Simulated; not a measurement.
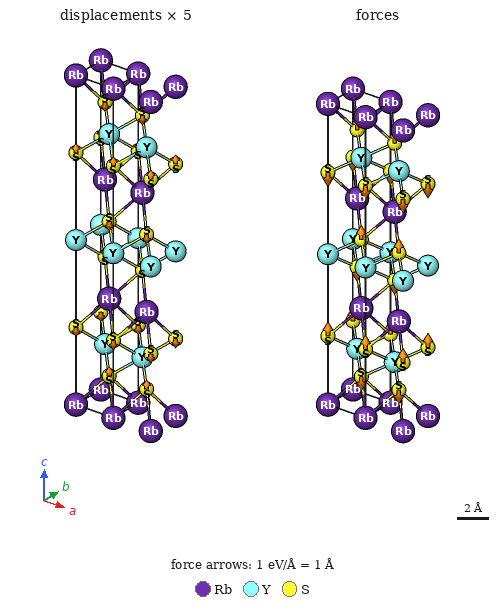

Left: a symmetric starting cell of RbYS$_{2}$ (made from another compound by putting Rb in place of K), with orange arrows for the displacements applied to it (without the part that the change of the cell carries along). Right: the displaced structure with the computed forces. Besides, the cell is strained by −8.6 % along c and +0.4 % across it (volume −7.9 %). The picture is a ball-and-stick view of the conventional cell (3 times the calculation's cell), repeated 2 × 1 × 1 with one cell outlined, seen slightly off an axis. Lengths and directions refer to the drawn axes.

These are results of an electronic-structure code, DFT PBE, scalar-relativistic, plane waves, PAW, not measurements. (plane-wave cutoff 420 eV; k-point mesh 9 × 9 × 9; occupations gaussian; smearing width 0.02 eV; no spin polarisation)

### How do the forces relate to the distortion?

The S atoms are displaced by 0.13 Å relative to the cell. No relaxation follows. The starting cell wasn't computed here and needn't be at equilibrium, so the pressure needn't be due to the change alone. The pressure is 7.9 GPa (not all of it need come from the change, since the unchanged cell can be under pressure at this level too). The principal stresses (compression positive) are 11.6 GPa along c and 6.0 GPa across it. The largest forces, 1 eV/Å, act on 2 S atoms of the calculation's cell. The forces point straight back along the displacements (cosine −1.00). Among the bonded contacts that change: S–Y 2.802 → 2.678 Å, Rb–S 3.228 → 3.195 Å. The space group stays R-3m (No. 166).

The PBE single point behind this (4 atoms in its input) took 8.2 s of wall time on one thread (processor not recorded). The program was a development build.
